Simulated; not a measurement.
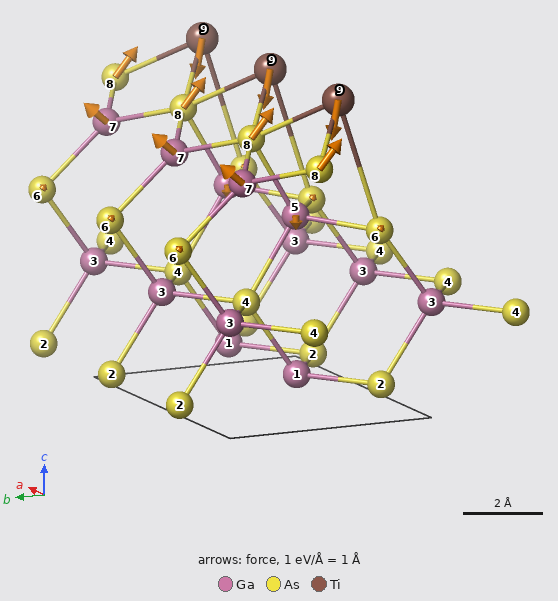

Starting geometry of a slab of composition TiGa$_{4}$As$_{4}$ (cut from the F-43m phase) with the computed forces as orange arrows. A ball-and-stick model of the 2 × 1 repeat of the cell, outlined in the plane, without the vacuum, seen from a free direction.

Case: Ti put at a hollow As-As-Ga site. The slab is the (1 1 0) face of GaAs with Ti on it. 4 atoms are held fixed.

Theory: DFT PBEsol, scalar-relativistic, plane waves, PAW.

Input file:
```yaml
crystal:
  lattice:
    - [4.0010046536, 0.0, 0.0]
    - [0.0, 5.6582750442, 0.0]
    - [0.0, 0.0, 25.0015069804]
  atoms:
    - { symbol: Ga, position: [0.5, 0.5, 0.3399795063] }
    - { symbol: As, position: [0.0, 0.25, 0.3399795063] }
    - { symbol: Ga, position: [0.0, 0.0, 0.4199947761] }
    - { symbol: As, position: [0.5, 0.75, 0.4199947761] }
    - { symbol: Ga, position: [0.5, 0.505245758, 0.5045739962] }
    - { symbol: As, position: [0.0, 0.2576006617, 0.5000867166] }
    - { symbol: Ga, position: [0.0, -0.0621055616, 0.5634242047] }
    - { symbol: As, position: [0.5, 0.7252137995, 0.5894063527] }
    - { symbol: Ti, position: [0.0, 0.4627740125, 0.6398033148], spin: 2.0 }
basis:
  ecutwfc: 420
kpoints:
  mp_grid: { grid: [7, 5, 1] }
hamiltonian:
  xc: pbesol
scf:
  occupations: { method: gaussian, width: 0.05 }
output:
  forces: true
  eigenvalues: true
  populations: true
magnetization:
  spin_polarized: true
relax:
  adjacent_minimum: "off"
  f_tol: 0.03
  max_steps: 70
  constraints: [{ sites: [0, 1, 2, 3] }]
efield:
  axis: 3
  dipole_correction: true
  ramp_width: 0.04
```

Run as
```bash
dft run input.yaml --threads 2 --pin off --max-ram 5120MiB --backend cpu --events-out ev --progress --plain --runs-dir out
```

### What follows when this structure is relaxed?

It isn't relaxed: the largest force vector, on Ti9, is 1.06 eV/Å. The final displacements follow the starting forces only in part (cosine between the two patterns 0.74). After 11 geometry steps the energy has fallen by 2.497 eV per cell of the calculation. Largest force component: 1 eV/Å at the start, 0.012 eV/Å at the end. The largest move is that of Ti9, 1.34 Å along the normal (−c). Largest moves by element: Ti 1.34 Å, Ga 1.20 Å, As 0.22 Å. The cell doesn't change. Some distances before and after: As6–Ti9 3.681 → 2.438 Å, Ga7–Ti9 3.531 → 2.611 Å, As6–Ga7 2.404 → 2.804 Å, As8–Ti9 2.792 → 2.488 Å. New bonds form, among them: Ga7–Ti9 (3.53 → 2.61 Å). Among the angles between lasting bonds that change: As6–Ga7–As8 123.4° → 94.4°, Ga3–As6–Ga7 95.1° → 124.0°, Ga5–As8–Ga7 91.2° → 119.7°. The run took 7.5 min on 2 threads of Intel(R) Xeon(R) 6975P-C (Granite Rapids), on a shared host, peak memory 1.6 GiB.

Limits of the set-up: the periodic images lie only 4.0 Å apart, so the values are limited by the cell's size.
